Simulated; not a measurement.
# Grey arsenic (A7) under PBE: testing the Gaussian smearing

A convergence test of the Gaussian smearing width. The geometry was relaxed under PBE beforehand and stays fixed; 7 values are run, from 0.01 to 1.0 eV. Wanted are the values from which on the energy stays within 10 and 1 meV/atom, and the pressure within 0.5 GPa, of the narrowest run. Within the series other settings stay, but some runs also write fields, which adds to their time. Spin polarisation is left out.

Method: DFT PBE, plane waves with PAW, scalar-relativistic.

**What is known from experiment.**

Grey arsenic, the stable form of the element at ordinary temperature and pressure, crystallises in space group $R\bar{3}m$ as puckered layers stacked along the threefold axis. All values here are compiled ones from reference works and refer to bulk crystals.

In the hexagonal setting, x-ray diffraction gives $a = 3.760$ Å and $c = 10.555$ Å [3]. The volume of this cell, which holds six atoms, is $129.14$ Å$^3$ at 299 K [7]. For the primitive rhombohedral cell, an edge of $4.159$ Å at 293 K is tabulated [2]; this is an old value, and the modern one is about $4.13$ Å, which also agrees with the hexagonal constants above.

Each atom has three near neighbours within its layer, at $2.516$ Å at 298 K [1] or, in a second compilation, $2.51$ Å at 293 K [2]. The bond angle within the layer is $96.73^\circ$ at 298 K [1]. The shortest contact between layers is $3.120$ Å at the same temperature [1], or $0.604$ Å longer than the bond within the layer.

Thermal expansion acts almost wholly along $c$, so that the room-temperature cell is larger than a static one by roughly 1 %, mainly through wider spacing between the layers.

The mass density is given as $5.73$ g/cm$^3$ [6], about 1 % below the density that follows from the cell volume.

For the standard molar entropy of the crystal, the values are $35.1$ J/(mol K) [4] and $35.69$ J/(mol K), the latter obtained from the temperature coefficient of the chemical potential [5].

Sources

[1] a printed reference work, on crystal structures of arsenic-type elements and semimetals
[2] a printed reference work, on physical constants and crystal properties of elements
[3] a printed reference work, on crystallographic lattice parameters of common minerals
[4] a printed reference work, on thermochemical properties of inorganic compounds
[5] a printed reference work, on chemical potentials and temperature coefficients of substances
[6] a printed reference work, on properties of elemental and III-V semiconductors
[7] a printed reference work, on unit cell volumes and densities of minerals

This is context; the session makes no direct comparison.

## 1. The system as given

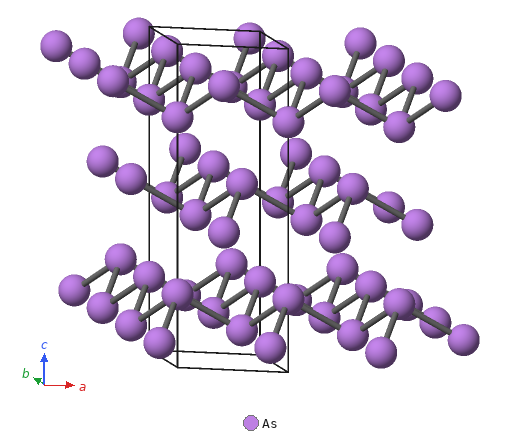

The structure, seen slightly off an axis (arsenic purple). 2×2×1 conventional cells are drawn; the run uses a primitive one. Any atoms on the faces are drawn again on the opposite ones, and bonded neighbours outside are added.

As a file:

```
CELL_PARAMETERS angstrom
1.90361 1.09905 3.60816
-1.90361 1.09905 3.60816
0.00000 -2.19810 3.60816
ATOMIC_POSITIONS crystal
As 0.77371 0.77371 0.77371
As 0.22629 0.22629 0.22629
```

## 2. Run at 0.01 eV

The run at 0.01 eV.

File input.yaml:

```yaml
crystal:
  lattice:
    - [1.9036109523, 1.0990502958, 3.6081612956]
    - [-1.9036109523, 1.0990502958, 3.6081612956]
    - [0.0, -2.1981005915, 3.6081612956]
  atoms:
    - { symbol: As, position: [0.7737100447, 0.7737100447, 0.7737100447] }
    - { symbol: As, position: [0.2262899553, 0.2262899553, 0.2262899553] }
hamiltonian:
  xc: pbe
  pseudopotentials:
    kind: paw
    paw:
      As: "pseudopotentials/As.paw"
basis:
  ecutwfc: 420
  fft_grid_basis: typed
kpoints:
  mp_grid: { grid: [10, 10, 10], shift: [0, 0, 0] }
magnetization:
  spin_polarized: false
scf:
  occupations: { method: gaussian, width: 0.01 }
  lower_state_search: "off"
output:
  stress: true
```

Run with:

```console
> dft run input.yaml --threads 1 --pin off --max-ram 3584MiB --backend cpu --events-out ev --progress --plain --runs-dir out
```

What it wrote, cut to the lines that bear on the results:

```text
[...]
Pseudopotentials: kind: paw
Pseudopotential: As, paw, valence charge 15, recommended cutoff 420 eV (normal), <dir>
Functional definition: PBE
[...]
Crystal: 2 atoms, lattice volume = 45.293 Å³
Basis set: ecut = 420 eV, 901 PW (Γ)
Bands: 19, of which v1, the nominal top of the filled ones, is band 15 counted from 1 (14 counted from 0)
Symmetry: 12 space group operations
Space group: R-3m (ITA 166), of the structure as read, at distance tolerance 3.6e-5 Å
k-points: 116 of 1000
[...]
SCF iter   1: F=—  HF=-9712.276097 eV  |F-HF|=—  |Δ(HF+E_count)|=         —  Δρ=1.51e-3  dr2=9.35e-4  ethr=1.77e-3  ⟨swp⟩=6.0  Hψ=10090  notcnv=0
[...]
SCF iter   6: F=-9712.276602 eV  HF=-9712.276602 eV  |F-HF|=5.08e-9  |Δ(HF+E_count)|=   2.37e-7  Δρ=2.35e-6  dr2=1.14e-9  ethr=2.12e-10  ⟨swp⟩=2.1  Hψ=8313  notcnv=0
[...]
SCF converged after 6 iterations
Free energy (F): -9712.276602 eV
[...]
E sigma→0 (E₀):  -9712.276573 eV
Entropy (-TS):   -0.000058 eV (-0.029 meV/atom)
Fermi energy:    10.058216 eV
[...]
--- Stress (GPa, compression-positive) ---
        0.030987      -0.000000      -0.000000
        0.000000       0.030987      -0.000000
       -0.000000      -0.000000      -0.061649
  P = ⅓ Tr σ = 0.0001 GPa (0.001 kbar)
```

It took 5.1 s on 1 thread of Intel Xeon Platinum 8259CL at 2.50GHz (Skylake/Cascade Lake), shared host; peak memory 0.54 GiB.

## 3. Run at 0.03 eV

The run at 0.03 eV.

input.yaml, as its differences from that of step 2:

```diff
@@ -22,3 +22,3 @@
 scf:
-  occupations: { method: gaussian, width: 0.01 }
+  occupations: { method: gaussian, width: 0.03 }
   lower_state_search: "off"
```

Run with:

```console
> dft run input.yaml --threads 1 --pin off --max-ram 3584MiB --backend cpu --events-out ev --progress --plain --runs-dir out
```

What it wrote, cut to the lines that bear on the results:

```text
[...]
[... 3 set-up lines as earlier in the session ...]
[...]
Crystal: 2 atoms, lattice volume = 45.293 Å³
Basis set: ecut = 420 eV, 901 PW (Γ)
Bands: 19, of which v1, the nominal top of the filled ones, is band 15 counted from 1 (14 counted from 0)
[... 2 set-up lines as earlier in the session ...]
k-points: 116 of 1000
[...]
SCF iter   1: F=—  HF=-9712.276446 eV  |F-HF|=—  |Δ(HF+E_count)|=         —  Δρ=1.48e-3  dr2=8.83e-4  ethr=1.77e-3  ⟨swp⟩=5.9  Hψ=10242  notcnv=0
[...]
SCF iter   6: F=-9712.276726 eV  HF=-9712.276726 eV  |F-HF|=1.78e-9  |Δ(HF+E_count)|=   8.45e-8  Δρ=1.15e-6  dr2=5.23e-10  ethr=6.93e-11  ⟨swp⟩=2.0  Hψ=8221  notcnv=0
[...]
SCF converged after 6 iterations
Free energy (F): -9712.276726 eV
[...]
E sigma→0 (E₀):  -9712.276628 eV
Entropy (-TS):   -0.000196 eV (-0.098 meV/atom)
Fermi energy:    10.045026 eV
[...]
--- Stress (GPa, compression-positive) ---
        0.018095      -0.000000      -0.000000
       -0.000000       0.018095      -0.000000
       -0.000000      -0.000000      -0.053109
  P = ⅓ Tr σ = -0.0056 GPa (-0.056 kbar)
```

It took 6 s on 1 thread of Intel Xeon Platinum 8259CL at 2.50GHz (Skylake/Cascade Lake), shared host; peak memory 0.55 GiB.

## 4. Run at 0.1 eV

The run at 0.1 eV.

input.yaml, as its differences from that of step 3:

```diff
@@ -22,3 +22,3 @@
 scf:
-  occupations: { method: gaussian, width: 0.03 }
+  occupations: { method: gaussian, width: 0.1 }
   lower_state_search: "off"
```

Run with:

```console
> dft run input.yaml --threads 1 --pin off --max-ram 3584MiB --backend cpu --events-out ev --progress --plain --runs-dir out
```

What it wrote, cut to the lines that bear on the results:

```text
[...]
[... 3 set-up lines as earlier in the session ...]
[...]
Crystal: 2 atoms, lattice volume = 45.293 Å³
Basis set: ecut = 420 eV, 901 PW (Γ)
Bands: 19, of which v1, the nominal top of the filled ones, is band 15 counted from 1 (14 counted from 0)
[... 2 set-up lines as earlier in the session ...]
k-points: 116 of 1000
[...]
SCF iter   1: F=—  HF=-9712.277273 eV  |F-HF|=—  |Δ(HF+E_count)|=         —  Δρ=1.46e-3  dr2=8.59e-4  ethr=1.77e-3  ⟨swp⟩=5.4  Hψ=10143  notcnv=0
[...]
SCF iter   7: F=-9712.277420 eV  HF=-9712.277420 eV  |F-HF|=1.12e-8  |Δ(HF+E_count)|=   6.27e-9  Δρ=4.52e-6  dr2=1.26e-8  ethr=3.33e-10  ⟨swp⟩=4.0  Hψ=7809  notcnv=0
[...]
SCF converged after 7 iterations
Free energy (F): -9712.277420 eV
[...]
E sigma→0 (E₀):  -9712.276793 eV
Entropy (-TS):   -0.001254 eV (-0.627 meV/atom)
Fermi energy:    10.025964 eV
[...]
--- Stress (GPa, compression-positive) ---
        0.022197       0.000000      -0.000000
        0.000000       0.022197      -0.000000
       -0.000000      -0.000000      -0.040286
  P = ⅓ Tr σ = 0.0014 GPa (0.014 kbar)
```

It took 7 s on 1 thread of Intel Xeon Platinum 8259CL at 2.50GHz (Skylake/Cascade Lake), shared host; peak memory 0.55 GiB.

## 5. Run at 0.2 eV

The run at 0.2 eV.

input.yaml, as its differences from that of step 4:

```diff
@@ -22,3 +22,3 @@
 scf:
-  occupations: { method: gaussian, width: 0.1 }
+  occupations: { method: gaussian, width: 0.2 }
   lower_state_search: "off"
```

Run with:

```console
> dft run input.yaml --threads 1 --pin off --max-ram 3584MiB --backend cpu --events-out ev --progress --plain --runs-dir out
```

What it wrote, cut to the lines that bear on the results:

```text
[...]
[... 3 set-up lines as earlier in the session ...]
[...]
Crystal: 2 atoms, lattice volume = 45.293 Å³
Basis set: ecut = 420 eV, 901 PW (Γ)
Bands: 19, of which v1, the nominal top of the filled ones, is band 15 counted from 1 (14 counted from 0)
[... 2 set-up lines as earlier in the session ...]
k-points: 116 of 1000
[...]
SCF iter   1: F=—  HF=-9712.278649 eV  |F-HF|=—  |Δ(HF+E_count)|=         —  Δρ=1.47e-3  dr2=8.68e-4  ethr=1.77e-3  ⟨swp⟩=5.0  Hψ=9547  notcnv=0
[...]
SCF iter   7: F=-9712.279005 eV  HF=-9712.279005 eV  |F-HF|=1.76e-8  |Δ(HF+E_count)|=   2.96e-8  Δρ=5.19e-6  dr2=1.52e-8  ethr=3.33e-10  ⟨swp⟩=4.0  Hψ=7741  notcnv=0
[...]
SCF converged after 7 iterations
Free energy (F): -9712.279005 eV
[...]
E sigma→0 (E₀):  -9712.277055 eV
Entropy (-TS):   -0.003900 eV (-1.950 meV/atom)
Fermi energy:    10.026354 eV
[...]
--- Stress (GPa, compression-positive) ---
        0.017660       0.000000      -0.000000
        0.000000       0.017660      -0.000000
       -0.000000      -0.000000      -0.012330
  P = ⅓ Tr σ = 0.0077 GPa (0.077 kbar)
```

Wall time 6.7 s (1 thread of Intel Xeon Platinum 8259CL at 2.50GHz (Skylake/Cascade Lake), shared host); peak memory 0.54 GiB.

## 6. Run at 0.3 eV

The run at 0.3 eV.

input.yaml, as its differences from that of step 5:

```diff
@@ -22,3 +22,3 @@
 scf:
-  occupations: { method: gaussian, width: 0.2 }
+  occupations: { method: gaussian, width: 0.3 }
   lower_state_search: "off"
@@ -26 +26,5 @@
   stress: true
+  write_density: true
+  write_potential: true
+  elf: true
+  volumetric_format: npy
```

Run with:

```console
> dft run input.yaml --threads 1 --pin off --max-ram 3584MiB --backend cpu --events-out ev --progress --plain --runs-dir out
```

What it wrote, cut to the lines that bear on the results:

```text
[...]
[... 3 set-up lines as earlier in the session ...]
[...]
Crystal: 2 atoms, lattice volume = 45.293 Å³
Basis set: ecut = 420 eV, 901 PW (Γ)
Bands: 19, of which v1, the nominal top of the filled ones, is band 15 counted from 1 (14 counted from 0)
[... 2 set-up lines as earlier in the session ...]
k-points: 116 of 1000
[...]
SCF iter   1: F=—  HF=-9712.280971 eV  |F-HF|=—  |Δ(HF+E_count)|=         —  Δρ=1.46e-3  dr2=8.50e-4  ethr=1.77e-3  ⟨swp⟩=5.0  Hψ=9240  notcnv=0
[...]
SCF iter   7: F=-9712.281478 eV  HF=-9712.281478 eV  |F-HF|=1.73e-8  |Δ(HF+E_count)|=   4.51e-8  Δρ=5.35e-6  dr2=1.59e-8  ethr=3.33e-10  ⟨swp⟩=8.0  Hψ=13001  notcnv=0
[...]
SCF converged after 7 iterations
Free energy (F): -9712.281478 eV
[...]
E sigma→0 (E₀):  -9712.276812 eV
Entropy (-TS):   -0.009331 eV (-4.666 meV/atom)
Fermi energy:    10.034925 eV
[...]
--- Stress (GPa, compression-positive) ---
       -0.006851       0.000000      -0.000000
        0.000000      -0.006851       0.000000
       -0.000000       0.000000       0.036521
  P = ⅓ Tr σ = 0.0076 GPa (0.076 kbar)
--- Band table (eV; the first three rows and the last of 116) ---
  k-point 0: bands = ["-26.2778", "-26.2778", "-26.2395", "-26.2395", "-26.2085", "-26.1795", "-26.1795", "-26.1659", "-26.1387", "-26.1387", "-4.6763", "3.8471", "7.5135", "8.0875", "8.0875", "11.5897", "12.7719", "12.7719", "16.9529"]
[...]
```

It took 9.4 s on 1 thread of Intel Xeon Platinum 8259CL at 2.50GHz (Skylake/Cascade Lake), shared host; peak memory 0.56 GiB.

## 7. Run at 0.6 eV

The run at 0.6 eV.

input.yaml, as its differences from that of step 6:

```diff
@@ -22,3 +22,3 @@
 scf:
-  occupations: { method: gaussian, width: 0.3 }
+  occupations: { method: gaussian, width: 0.6 }
   lower_state_search: "off"
@@ -26,5 +26 @@
   stress: true
-  write_density: true
-  write_potential: true
-  elf: true
-  volumetric_format: npy
```

Run with:

```console
> dft run input.yaml --threads 1 --pin off --max-ram 3584MiB --backend cpu --events-out ev --progress --plain --runs-dir out
```

What it wrote, cut to the lines that bear on the results:

```text
band count auto-derived: 20 (N_el = 30.0; filled up to band 15; 19 by the electrons, moments and atoms)
[...]
[... 3 set-up lines as earlier in the session ...]
[...]
Crystal: 2 atoms, lattice volume = 45.293 Å³
Basis set: ecut = 420 eV, 901 PW (Γ)
Bands: 20, of which v1, the nominal top of the filled ones, is band 15 counted from 1 (14 counted from 0)
[... 2 set-up lines as earlier in the session ...]
k-points: 116 of 1000
[...]
SCF iter   1: F=—  HF=-9712.300756 eV  |F-HF|=—  |Δ(HF+E_count)|=         —  Δρ=1.24e-3  dr2=5.47e-4  ethr=1.77e-3  ⟨swp⟩=5.0  Hψ=9914  notcnv=0
[...]
SCF iter   7: F=-9712.301142 eV  HF=-9712.301142 eV  |F-HF|=1.06e-8  |Δ(HF+E_count)|=   1.62e-8  Δρ=4.01e-6  dr2=8.99e-9  ethr=3.13e-10  ⟨swp⟩=4.0  Hψ=7927  notcnv=0
[...]
SCF converged after 7 iterations
Free energy (F): -9712.301142 eV
[...]
E sigma→0 (E₀):  -9712.268247 eV
Entropy (-TS):   -0.065791 eV (-32.896 meV/atom)
Fermi energy:    10.006527 eV
[...]
--- Stress (GPa, compression-positive) ---
       -0.128565       0.000000      -0.000000
        0.000000      -0.128565       0.000000
       -0.000000       0.000000       0.267216
  P = ⅓ Tr σ = 0.0034 GPa (0.034 kbar)
```

It took 8.6 s on 1 thread of Intel Xeon Platinum 8259CL at 2.50GHz (Skylake/Cascade Lake), shared host; peak memory 0.55 GiB.

## 8. Run at 1.0 eV

The run at 1.0 eV.

input.yaml, as its differences from that of step 7:

```diff
@@ -22,3 +22,3 @@
 scf:
-  occupations: { method: gaussian, width: 0.6 }
+  occupations: { method: gaussian, width: 1.0 }
   lower_state_search: "off"
```

Run with:

```console
> dft run input.yaml --threads 1 --pin off --max-ram 3584MiB --backend cpu --events-out ev --progress --plain --runs-dir out
```

What it wrote, cut to the lines that bear on the results:

```text
band count auto-derived: 20 (N_el = 30.0; filled up to band 15; 19 by the electrons, moments and atoms)
[...]
[... 3 set-up lines as earlier in the session ...]
[...]
Crystal: 2 atoms, lattice volume = 45.293 Å³
Basis set: ecut = 420 eV, 901 PW (Γ)
Bands: 20, of which v1, the nominal top of the filled ones, is band 15 counted from 1 (14 counted from 0)
[... 2 set-up lines as earlier in the session ...]
k-points: 116 of 1000
[...]
SCF iter   1: F=—  HF=-9712.375539 eV  |F-HF|=—  |Δ(HF+E_count)|=         —  Δρ=1.38e-3  dr2=5.25e-4  ethr=1.77e-3  ⟨swp⟩=4.9  Hψ=9993  notcnv=0
[...]
SCF iter   7: F=-9712.375928 eV  HF=-9712.375928 eV  |F-HF|=1.94e-8  |Δ(HF+E_count)|=   2.64e-8  Δρ=4.63e-6  dr2=8.25e-9  ethr=2.42e-10  ⟨swp⟩=4.0  Hψ=8003  notcnv=0
[...]
SCF converged after 7 iterations
Free energy (F): -9712.375928 eV
[...]
E sigma→0 (E₀):  -9712.239794 eV
Entropy (-TS):   -0.272270 eV (-136.135 meV/atom)
Fermi energy:    9.917311 eV
[...]
--- Stress (GPa, compression-positive) ---
        0.008199      -0.000000      -0.000000
        0.000000       0.008199       0.000000
       -0.000000       0.000000       0.465394
  P = ⅓ Tr σ = 0.1606 GPa (1.606 kbar)
```

Wall time 7.5 s (1 thread of Intel Xeon Platinum 8259CL at 2.50GHz (Skylake/Cascade Lake), shared host); peak memory 0.55 GiB.

## 9. Convergence table

Energies count from the run at 0.01 eV.

```csv
smearing (eV),F (meV/atom),E(σ → 0) (meV/atom),P (GPa),SCF cycles,CPU time
0.01,0.00,0.00,0.00,6,5.1 s
0.03,-0.06,-0.03,-0.01,6,6 s
0.1,-0.41,-0.11,0.00,7,7.1 s
0.2,-1.20,-0.24,0.01,7,6.7 s
0.3,-2.44,-0.12,0.01,7,9.4 s
0.6,-12.27,4.16,0.00,7,8.7 s
1.0,-49.66,18.39,0.16,7,7.5 s
```

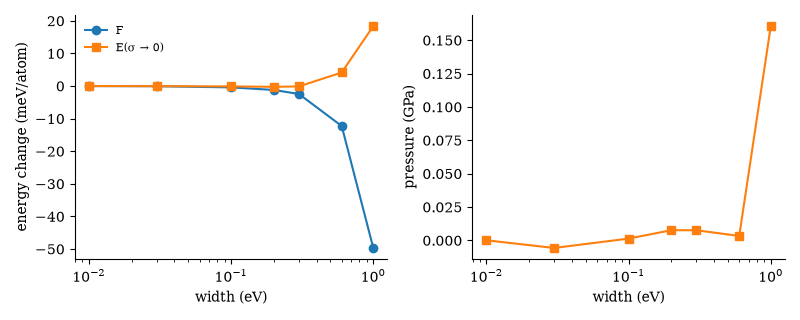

Energy and pressure against the Gaussian smearing width.

## 10. What came out

| quantity | value |
| --- | --- |
| E(σ → 0) stays within 10 meV/atom of 0.01 eV | up to 0.6 eV |
| E(σ → 0) stays within 1 meV/atom | up to 0.3 eV |
| pressure stays within 0.5 GPa | up to 1.0 eV |
| pressure at 0.01 eV | 0.00 GPa |
| energy of a separate run on a finer mesh (16×16×16) | +2.4 meV/atom from 0.01 eV |

The far end, 1.0 eV, lies +18.4 meV/atom and +0.2 GPa from the yardstick. The free energy F moves by -49.7 meV/atom over the range, and the estimate for σ → 0 by +18.4. In theory F falls as the square of the width under this scheme, but here the ratio is not steady: the mesh at narrow widths, or a density of states that varies over the wide ones, can both cause that. The mesh (10×10×10) is fixed, so the narrowest widths carry a k-point error of their own. The yardstick itself is unsettled by 2.4 meV/atom against the finer mesh, so the thresholds above hold only within this series, and wider smearing, which averages over more states, can land nearer the fine-mesh value than the narrowest does. The cell taken over is 5 % larger than the measured one (21.53 Å³/atom, COD).
